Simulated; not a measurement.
# Ta2Se (P4/nmm): notebook

The runs below take Ta2Se through band structure, with r2SCAN, r2SCAN+U.

Everything below comes from runs of the program. Logs are shortened: lines on timing, memory, paths and dates and some standing lists are left out, and cuts for length are marked.

## 1. The structure

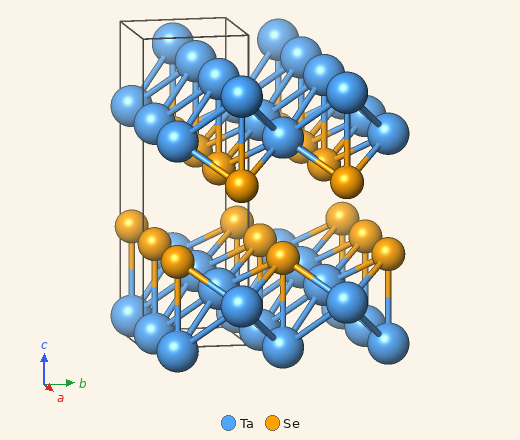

The structure, seen slightly off an axis (tantalum blue, selenium orange).

## 2. Band structure, r2SCAN

File input.yaml:

```yaml
crystal:
  lattice:
    - [3.375, 0.0, 0.0]
    - [0.0, 3.375, 0.0]
    - [0.0, 0.0, 9.832]
  atoms:
    - { symbol: Ta, position: [0.0, 0.5, 0.9224] }
    - { symbol: Ta, position: [0.5, 0.0, 0.0776] }
    - { symbol: Ta, position: [0.0, 0.5, 0.2447] }
    - { symbol: Ta, position: [0.5, 0.0, 0.7553] }
    - { symbol: Se, position: [0.0, 0.5, 0.6335] }
    - { symbol: Se, position: [0.5, 0.0, 0.3665] }
hamiltonian:
  xc: r2scan
  pseudopotentials: { kind: paw }
kpoints:
  mp_grid: { grid: [8, 8, 3] }
  band_path:
    path:
      - [[0.0, 0.0, 0.0], [0.0, 0.5, 0.0], [0.5, 0.5, 0.0], [0.0, 0.0, 0.0], [0.0, 0.0, 0.5], [0.0, 0.5, 0.5], [0.5, 0.5, 0.5], [0.0, 0.0, 0.5]]
      - [[0.0, 0.5, 0.0], [0.0, 0.5, 0.5]]
      - [[0.5, 0.5, 0.0], [0.5, 0.5, 0.5]]
    npoints: 14
scf:
  occupations: { method: fermi_dirac, width: 0.05 }
  n_extra_bands: 15
output:
  forces: true
  stress: true
  eigenvalues: true
  fatbands: true
  write_density: true
  write_potential: true
  elf: true
  volumetric_format: npy
```

Potentials or basis: built-in PAW.

Run with:

```
$ dft run input.yaml --threads 2 --pin off --max-ram 5632MiB --backend cpu --events-out ev --progress --plain --runs-dir out
```

Standard output:

```text
Warning: RAYON_NUM_THREADS=2 ignored (pool sized by the plan → 2); use --threads N
scf.n_extra_bands = 15 over 42 filled bands (N_el = 84.0): the run solves 57 bands
Engine: dft, aarch64-unknown-linux-gnu
Pseudopotentials: kind: paw
Pseudopotential: Ta, paw, valence charge 13, recommended cutoff 500 eV (meta_gga), Ta.paw
Pseudopotential: Se, paw, valence charge 16, recommended cutoff 500 eV (meta_gga), Se.paw
Functional definition: r2SCAN
  parameter k0 = 0.174
  parameter k1 = 0.065
  parameter a1 = 4.9479
  exchange = r2scan_x(k0 = k0, k1 = k1, a1 = a1)
  correlation = r2scan_c
Crystal: 6 atoms, lattice volume = 111.993 Å³
Basis set: ecut = 500 eV, 2835 PW (Γ), exchange–correlation on 100×100×288 points (64 copies of the dense FFT grid, shifted against one another)
Bands: 57, of which v1, the nominal top of the filled ones, is band 42 counted from 1 (41 counted from 0)
Symmetry: 16 space group operations
Space group: P4/nmm (ITA 129), of the structure as read, at distance tolerance 4.8e-5 Å
k-points: 30 of 192
Non-local potential: Ta, projectors of the file, l = 0: 3, l = 1: 2, l = 2: 2, l = 3: 1
Non-local potential: Se, projectors of the file, l = 0: 2, l = 1: 2, l = 2: 3, l = 3: 1
PAW form: soft (Blöchl's): semilocal exchange-correlation on the pseudo side does not see the compensation charge
PAW frozen core: Ta, regenerated for the run's functional (the file was generated under x = pbe(κ = 0.804, μ = 0.2195149727645171), c = pbe(β = 0.06672455060314922))
PAW frozen core: Se, regenerated for the run's functional (the file was generated under x = pbe(κ = 0.804, μ = 0.2195149727645171), c = pbe(β = 0.06672455060314922))
PAW one-centre angular grid: Ta, 590 points (default); XC on 160 Gauss nodes
PAW one-centre angular grid: Se, 590 points (default); XC on 160 Gauss nodes
Initial density: superposition of atomic densities (neutral atoms: chi_scale 0, normalization atom), corrected by the library's trained network
Initial wavefunctions: pseudopotential atomic-orbital guess
Functional: x = r2scan, c = r2scan; τ floored in thin density (d = 2e-4 eV/Å³)
SCF iter   1: F=—  HF=-50736.540454 eV  |F-HF|=—  |Δ(HF+E_count)|=         —  Δρ=8.26e-3  dr2=1.22e-1  dr2_τ=8.61e-2  ethr=1.77e-3  ⟨swp⟩=5.9  Hψ=6559  notcnv=0  defer=67
preconditioner: auto → Kerker (q_TF=auto, 2.601 Å⁻¹)  [metal: Δε(μ)=0.043 eV  Ē_g=8.428 eV  σ=0.050 eV  W_gap=0.21  n_scr=28 (ndim 8)  ℏωp=19.8 eV  f_vac=0.000  D(μ)=3.17/eV (n_scr^D=26)]
SCF iter   2: F=—  HF=-50736.649075 eV  |F-HF|=—  |Δ(HF+E_count)|=   1.09e-1  Δρ=5.28e-3  dr2=3.32e-2  dr2_τ=1.85e-3  ethr=1.46e-4  ⟨swp⟩=2.0  Hψ=2704  notcnv=0  defer=154
SCF iter   3: F=—  HF=-50736.655041 eV  |F-HF|=—  |Δ(HF+E_count)|=   5.97e-3  Δρ=1.58e-3  dr2=9.47e-3  dr2_τ=4.85e-4  ethr=3.96e-5  ⟨swp⟩=2.3  Hψ=2086  notcnv=0  defer=154
SCF iter   4: F=—  HF=-50736.654910 eV  |F-HF|=—  |Δ(HF+E_count)|=   1.31e-4  Δρ=5.53e-4  dr2=1.10e-3  dr2_τ=1.81e-5  ethr=1.13e-5  ⟨swp⟩=2.6  Hψ=2530  notcnv=0  defer=154
SCF iter   5: F=—  HF=-50736.654897 eV  |F-HF|=—  |Δ(HF+E_count)|=   1.29e-5  Δρ=1.80e-4  dr2=3.09e-4  dr2_τ=1.15e-5  ethr=1.30e-6  ⟨swp⟩=2.2  Hψ=1963  notcnv=0  defer=154
SCF iter   6: F=—  HF=-50736.654868 eV  |F-HF|=—  |Δ(HF+E_count)|=   2.94e-5  Δρ=6.85e-5  dr2=3.20e-5  dr2_τ=5.46e-7  ethr=3.68e-7  ⟨swp⟩=2.1  Hψ=2609  notcnv=0  defer=154
SCF iter   7: F=—  HF=-50736.654869 eV  |F-HF|=—  |Δ(HF+E_count)|=   1.19e-6  Δρ=3.35e-5  dr2=3.93e-6  dr2_τ=2.75e-7  ethr=3.82e-8  ⟨swp⟩=2.3  Hψ=2124  notcnv=0  defer=154
SCF iter   8: F=—  HF=-50736.654868 eV  |F-HF|=—  |Δ(HF+E_count)|=   5.91e-7  Δρ=1.30e-5  dr2=4.35e-7  dr2_τ=1.10e-8  ethr=4.68e-9  ⟨swp⟩=2.0  Hψ=2689  notcnv=0  defer=154
SCF iter   9: F=-50736.654868 eV  HF=-50736.654868 eV  |F-HF|=2.47e-9  |Δ(HF+E_count)|=   6.04e-8  Δρ=4.17e-6  dr2=2.34e-8  dr2_τ=1.28e-9  ethr=1.19e-10  ⟨swp⟩=15.1  Hψ=10889  notcnv=0
SCF 1 converged in 9 iterations: F = -50736.654868 eV  dr2 = 2.34e-8
NSCF: frozen V_eff on 129 k-points
SCF converged after 9 iterations
Free energy (F): -50736.654868 eV
Harris-Foulkes:  -50736.654868 eV  (|F-HF|=2.47e-9)
Internal energy: -50736.629729 eV  (E = F + TS)
E sigma→0 (E₀):  -50736.642299 eV
Entropy (-TS):   -0.025139 eV (-4.190 meV/atom)
Fermi energy:    16.942723 eV
--- Per-component energies (eV) ---
  E_band       = -1157.762723
  E_kinetic    = 1710.447307
  E_local      = -6680.795186  (includes V_loc(G=0)·N_el)
  E_nonlocal   = -1130.440519
  E_hartree    = 3030.416591
  E_xc         = -1017.185765
  E_vxc        = -1103.307175  (∫ρ·V_xc dr)
  E_paw        = -37542.766570  (= ΣΔE_a)
  E_vpaw       = -69.435711  (= ΣTr[D̂ρ^β])
  E_aug_tail   = -0.000104  (compensation charges beyond the density's cutoff)
  E_vtau       = 54.938846  (kinetic-family band-sum trace: ∫τ·v_τ [+ j·A + Jᵃ·Aᵃ] dr)
  E_ewald      = -9099.750821
  E_core_change = -6.554662  (= ΣΔE_core)
  E_smearing   = -0.025139  (= −TS)
  E_closure    = 0.000000  (closes the sum)
  Σ components = -50736.654868   (vs F -50736.654868, Δ=0.00e0)
--- Forces (eV/Å), atoms counted from 1 ---
  atom   1  Ta     0.00000000     0.00000000    -0.00437750
  atom   2  Ta    -0.00000000     0.00000000     0.00437750
  atom   3  Ta     0.00000000     0.00000000    -0.09998169
  atom   4  Ta     0.00000000     0.00000000     0.09998169
  atom   5  Se     0.00000000     0.00000000     0.15412642
  atom   6  Se     0.00000000     0.00000000    -0.15412642
  max |Σ_I F_I| component: 5.42e-20 eV/Å
--- Stress (GPa, compression-positive) ---
        0.516138       0.000000       0.000000
        0.000000       0.516138       0.000000
        0.000000       0.000000       1.181366
  P = ⅓ Tr σ = 0.7379 GPa (7.379 kbar)
--- Band table (eV; the first three rows and the last of 30) ---
  k-point 0: bands = ["-53.4358", "-53.4350", "-52.4626", "-52.3407", "-32.9875", "-32.9873", "-32.9814", "-32.9814", "-32.9804", "-32.9804", "-32.9676", "-32.9673", "-32.9621", "-32.9618", "-19.3510", "-19.3510", "-19.3336", "-19.3336", "-19.2867", "-19.2407", "-18.5866", "-18.3995", "-18.3995", "-18.1656", "-17.9138", "-17.9138", "0.4487", "1.1128", "8.6083", "10.8822", "11.1155", "12.5728", "12.7175", "13.4662", "13.4662", "13.5690", "14.0338", "14.0338", "15.7234", "16.8128", "17.0782", "17.0782", "17.2474", "17.2474", "17.6614", "18.3048", "18.6739", "19.2285", "19.3971", "19.3971", "19.4473", "19.7832", "20.7037", "21.0492", "22.3476", "22.4016", "22.4802"]
  k-point 1: bands = ["-53.4358", "-53.4350", "-52.4626", "-52.3407", "-32.9875", "-32.9873", "-32.9814", "-32.9814", "-32.9804", "-32.9804", "-32.9676", "-32.9673", "-32.9621", "-32.9618", "-19.3510", "-19.3510", "-19.3336", "-19.3336", "-19.2872", "-19.2401", "-18.5866", "-18.3995", "-18.3995", "-18.1656", "-17.9139", "-17.9139", "0.4663", "1.0893", "8.9288", "9.8005", "12.0758", "12.5795", "12.6939", "13.4754", "13.4754", "13.5500", "14.0209", "14.0209", "15.7565", "16.8144", "17.0770", "17.0770", "17.2370", "17.2370", "17.6573", "18.0571", "18.1698", "19.1675", "19.4524", "19.4773", "19.4773", "20.0739", "20.7558", "21.1256", "22.2891", "22.2891", "22.3434"]
  k-point 2: bands = ["-53.4345", "-53.4338", "-52.4574", "-52.3448", "-32.9873", "-32.9871", "-32.9814", "-32.9813", "-32.9805", "-32.9804", "-32.9678", "-32.9675", "-32.9617", "-32.9614", "-19.3801", "-19.3772", "-19.3418", "-19.3271", "-19.2962", "-19.2400", "-18.5770", "-18.4435", "-18.3852", "-18.1255", "-17.9349", "-17.9343", "0.5975", "1.2383", "8.8579", "10.9621", "11.0218", "12.3430", "12.7725", "12.7860", "13.3702", "13.5696", "13.8654", "14.3430", "15.8928", "16.4705", "16.5625", "16.8839", "17.0983", "17.2587", "17.6200", "18.5811", "18.6246", "18.6350", "19.5627", "19.6116", "19.9375", "20.4969", "20.9869", "21.5979", "21.7732", "22.0418", "22.7616"]
  k-point 29: bands = ["-53.4204", "-53.4204", "-52.3912", "-52.3912", "-32.9853", "-32.9853", "-32.9826", "-32.9826", "-32.9812", "-32.9812", "-32.9693", "-32.9693", "-32.9565", "-32.9565", "-19.5607", "-19.5607", "-19.5197", "-19.5197", "-19.1915", "-19.1915", "-18.6121", "-18.6121", "-18.3757", "-18.3757", "-17.9481", "-17.9481", "2.2630", "2.2630", "10.0959", "10.0959", "10.8686", "10.8686", "11.4424", "11.4424", "13.4822", "13.4822", "14.6460", "14.6460", "14.8527", "14.8527", "16.3127", "16.3127", "18.0241", "18.0241", "19.9905", "19.9905", "20.3198", "20.3198", "20.4798", "20.4798", "21.0163", "21.0163", "21.4870", "21.4870", "21.5119", "21.5119", "23.6956"]
```

bands.tsv:

```text
[... 151 lines left out ...]
```

Wall time 57 s (2 threads of Arm Neoverse V1, shared host); peak memory 0.9 GiB.

What came out:

| Property | Result |
| --- | --- |
| Free energy | -50736.6549 eV |
| Pressure | 0.7 GPa |
| Largest force | 0.154 eV/Å |
| Band gap on the k mesh | none (metal or under the smearing width) |

Forces in eV/Å, atoms in the order of the input:
```
Ta   0.000  0.000 -0.004
Ta   0.000  0.000  0.004
Ta   0.000  0.000 -0.100
Ta   0.000  0.000  0.100
Se   0.000  0.000  0.154
Se   0.000  0.000 -0.154
```

Stress tensor (GPa, compression positive):
```
0.52 0.00 0.00
0.00 0.52 0.00
0.00 0.00 1.18
```

Levels at the corners of the path, in eV from the Fermi level:
| point | band 39 | band 40 | band 41 | band 42 | band 43 | band 44 | band 45 | band 46 |
| --- | --- | --- | --- | --- | --- | --- | --- | --- |
| Γ | -1.22 | -0.13 | 0.14 | 0.14 | 0.30 | 0.30 | 0.72 | 1.36 |
| X | -1.52 | -1.52 | -1.38 | -1.38 | 0.54 | 0.54 | 1.24 | 1.24 |
| M | -2.09 | -2.09 | -0.65 | -0.65 | 1.48 | 1.48 | 2.96 | 2.96 |
| Γ | -1.22 | -0.13 | 0.14 | 0.14 | 0.30 | 0.30 | 0.72 | 1.36 |
| Z | -1.18 | -0.13 | 0.13 | 0.13 | 0.29 | 0.29 | 0.71 | 1.03 |
| R | -1.56 | -1.56 | -1.15 | -1.15 | 0.77 | 0.77 | 1.47 | 1.47 |
| A | -2.09 | -2.09 | -0.62 | -0.62 | 0.96 | 0.96 | 3.07 | 3.07 |
| Z | -1.18 | -0.13 | 0.13 | 0.13 | 0.29 | 0.29 | 0.71 | 1.03 |
| X | -1.52 | -1.52 | -1.38 | -1.38 | 0.54 | 0.54 | 1.24 | 1.24 |
| R | -1.56 | -1.56 | -1.15 | -1.15 | 0.77 | 0.77 | 1.47 | 1.47 |
| M | -2.09 | -2.09 | -0.65 | -0.65 | 1.48 | 1.48 | 2.96 | 2.96 |
| A | -2.09 | -2.09 | -0.62 | -0.62 | 0.96 | 0.96 | 3.07 | 3.07 |

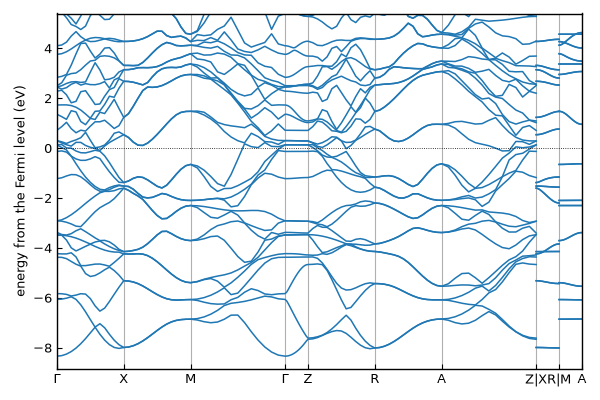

Bands along the path. Deeper bands lie below the picture.

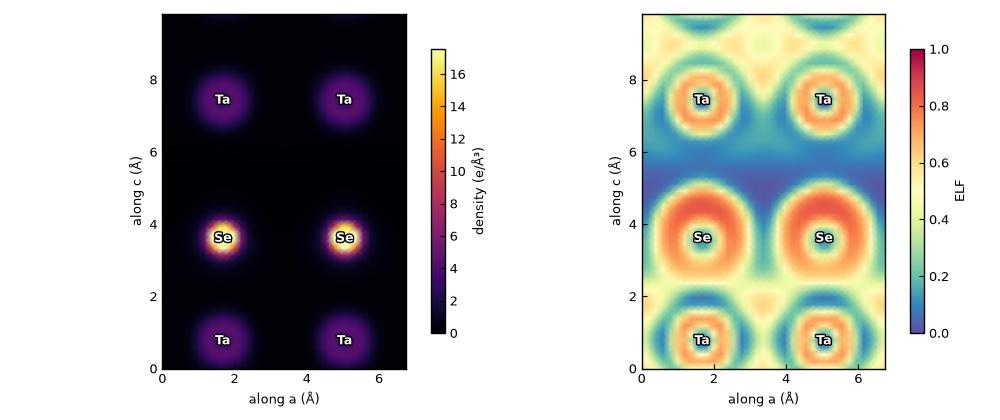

Density (left) and ELF (right) in the ac plane at y = 0.000 (fractional), which holds Ta and Se. Only atoms in the plane are labelled; the density scale stops at 17.55 e/Å³. Both are smooth PAW fields of the valence electrons: close to the nuclei they are not physical.

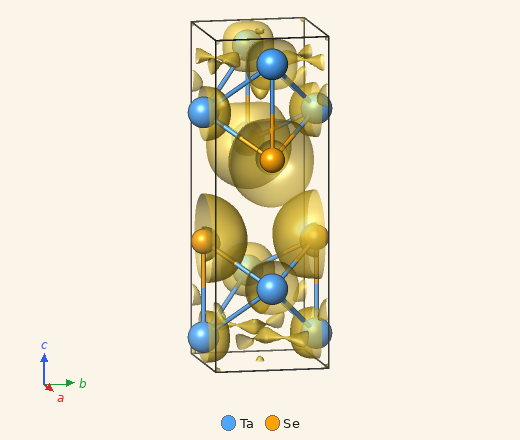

Surface of ELF = 0.56, just under the lower of the main maxima, in one cell; it is cut at the cell's faces.

ELF peaks at 0.85 beside Se, off the lines to its neighbours, 0.9 Å from Se; 0.62 between the atoms, 1.8 Å from Ta.

Caveat: spin-orbit coupling is left out, which moves the levels of the heavy elements; the PAW data sets come from PBE, with cores solved anew for the run's functional, which leaves a small shift of forces and pressure.

## 3. Band structure, r2SCAN+U

Changes to input.yaml since step 2:

```diff
@@ -15,2 +15,3 @@
   pseudopotentials: { kind: paw }
+  hubbard: { sites: [{ species: Ta, l: d, u_eff: 1.0 }] }
 kpoints:
@@ -30,6 +31,2 @@
   eigenvalues: true
-  fatbands: true
-  write_density: true
-  write_potential: true
-  elf: true
-  volumetric_format: npy
+  fatbands: false
```

Potentials or basis: built-in PAW.

Run with:

```
$ dft run input.yaml --threads 2 --pin off --max-ram 5632MiB --backend cpu --events-out ev --progress --plain --runs-dir out
```

Standard output:

```text
Warning: RAYON_NUM_THREADS=2 ignored (pool sized by the plan → 2); use --threads N
Ta: projections on atomic orbitals take those of the free atom [Kr 4d10 4f14] 5s2 5p6 5d3 6s2, of charge +0.00 (hamiltonian.pseudopotentials.projection_atoms); the dataset's partial waves leave at most 6.0e-5 of an orbital's norm unspanned inside its sphere
Se: projections on atomic orbitals take those of the free atom [Ar] 3d10 4s2 4p4, of charge +0.00 (hamiltonian.pseudopotentials.projection_atoms); the dataset's partial waves leave at most 2.3e-6 of an orbital's norm unspanned inside its sphere
scf.n_extra_bands = 15 over 42 filled bands (N_el = 84.0): the run solves 57 bands
[... 83 lines left out ...]
  k-point 1: bands = ["-53.4854", "-53.4846", "-52.4666", "-52.3451", "-32.9372", "-32.9369", "-32.9317", "-32.9317", "-32.9307", "-32.9307", "-32.9196", "-32.9192", "-32.9140", "-32.9137", "-19.3981", "-19.3981", "-19.3818", "-19.3818", "-19.3214", "-19.2772", "-18.5869", "-18.4070", "-18.4070", "-18.1681", "-17.9198", "-17.9198", "0.4921", "1.1156", "8.9435", "9.8251", "12.1395", "12.7049", "12.8301", "13.4980", "13.4980", "13.6380", "14.0420", "14.0420", "15.8717", "16.8931", "17.0825", "17.0825", "17.2441", "17.2441", "17.7705", "18.1085", "18.2347", "19.3114", "19.4878", "19.4878", "19.5392", "20.1867", "20.8431", "21.1951", "22.2999", "22.2999", "22.3973"]
  k-point 2: bands = ["-53.4842", "-53.4834", "-52.4615", "-52.3491", "-32.9370", "-32.9368", "-32.9317", "-32.9316", "-32.9308", "-32.9307", "-32.9198", "-32.9195", "-32.9136", "-32.9133", "-19.4270", "-19.4240", "-19.3892", "-19.3754", "-19.3298", "-19.2772", "-18.5787", "-18.4505", "-18.3923", "-18.1286", "-17.9408", "-17.9401", "0.6246", "1.2647", "8.8682", "10.9854", "11.0711", "12.4214", "12.8178", "12.9211", "13.4006", "13.6572", "13.8977", "14.4041", "15.9741", "16.4920", "16.6020", "16.8986", "17.1731", "17.2815", "17.6719", "18.5997", "18.6937", "18.7095", "19.6682", "19.7030", "20.0747", "20.5623", "21.0422", "21.6297", "21.8006", "22.0534", "22.8040"]
  k-point 29: bands = ["-53.4700", "-53.4700", "-52.3939", "-52.3939", "-32.9350", "-32.9350", "-32.9328", "-32.9328", "-32.9315", "-32.9315", "-32.9213", "-32.9213", "-32.9084", "-32.9084", "-19.6051", "-19.6051", "-19.5666", "-19.5666", "-19.2285", "-19.2285", "-18.6210", "-18.6210", "-18.3754", "-18.3754", "-17.9544", "-17.9544", "2.3160", "2.3160", "10.1167", "10.1167", "10.8865", "10.8865", "11.5041", "11.5041", "13.5321", "13.5321", "14.6516", "14.6516", "14.8576", "14.8576", "16.3213", "16.3213", "18.0880", "18.0880", "20.0850", "20.0850", "20.3809", "20.3809", "20.5915", "20.5915", "21.0270", "21.0270", "21.5661", "21.5661", "21.6794", "21.6794", "23.6984"]
Occupation matrices written to <dir>
```

Run time: 49 s. Hardware: 2 threads of Arm Neoverse V1, shared host; peak memory 1.3 GiB.

What came out:

| Quantity | Value |
| --- | --- |
| Free energy | -50731.8927 eV |
| Pressure | 1.5 GPa |
| Largest force | 0.123 eV/Å |
| Band gap on the k mesh | none (metal or under the smearing width) |

Forces in eV/Å, atoms in the order of the input:
```
Ta   0.000  0.000 -0.078
Ta   0.000  0.000  0.078
Ta   0.000  0.000 -0.049
Ta   0.000  0.000  0.049
Se   0.000  0.000  0.123
Se   0.000  0.000 -0.123
```

Stress tensor (GPa, compression positive):
```
1.19 0.00 0.00
0.00 1.19 0.00
0.00 0.00 2.05
```

Levels at the corners of the path, in eV from the Fermi level:
```tsv
point	band 38	band 39	band 40	band 41	band 42	band 43	band 44	band 45	band 46	band 47
Γ	-2.93	-1.15	-0.09	0.10	0.10	0.27	0.27	0.79	1.39	1.75
X	-1.61	-1.53	-1.53	-1.31	-1.31	0.53	0.53	1.22	1.22	2.71
M	-2.33	-2.13	-2.13	-0.68	-0.68	1.51	1.51	3.01	3.01	3.39
Γ	-2.93	-1.15	-0.09	0.10	0.10	0.27	0.27	0.79	1.39	1.75
Z	-2.95	-1.10	-0.09	0.10	0.10	0.25	0.25	0.78	1.03	1.12
R	-2.20	-1.58	-1.58	-1.11	-1.11	0.77	0.77	1.45	1.45	2.57
A	-2.33	-2.13	-2.13	-0.66	-0.66	0.98	0.98	3.12	3.12	3.39
Z	-2.95	-1.10	-0.09	0.10	0.10	0.25	0.25	0.78	1.03	1.12
X	-1.61	-1.53	-1.53	-1.31	-1.31	0.53	0.53	1.22	1.22	2.71
R	-2.20	-1.58	-1.58	-1.11	-1.11	0.77	0.77	1.45	1.45	2.57
M	-2.33	-2.13	-2.13	-0.68	-0.68	1.51	1.51	3.01	3.01	3.39
A	-2.33	-2.13	-2.13	-0.66	-0.66	0.98	0.98	3.12	3.12	3.39
```

Eigenvalues of the final occupation matrices:
```
  site  spin  trace               eigenvalues
site 1     1   2.05  0.30 0.33 0.45 0.48 0.48
site 2     1   2.05  0.30 0.33 0.45 0.48 0.48
site 3     1   2.03  0.35 0.37 0.40 0.46 0.46
site 4     1   2.03  0.35 0.37 0.40 0.46 0.46
```

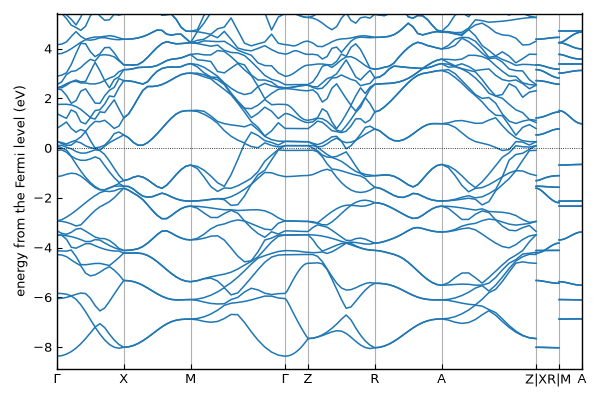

Bands along the path. Deeper bands lie below the picture.

Caveat: spin-orbit coupling is left out, which moves the levels of the heavy elements; U without spin polarisation on a metal has little footing; the PAW data sets come from PBE, with cores solved anew for the run's functional, which leaves a small shift of forces and pressure.

[end of part 1 of 2]
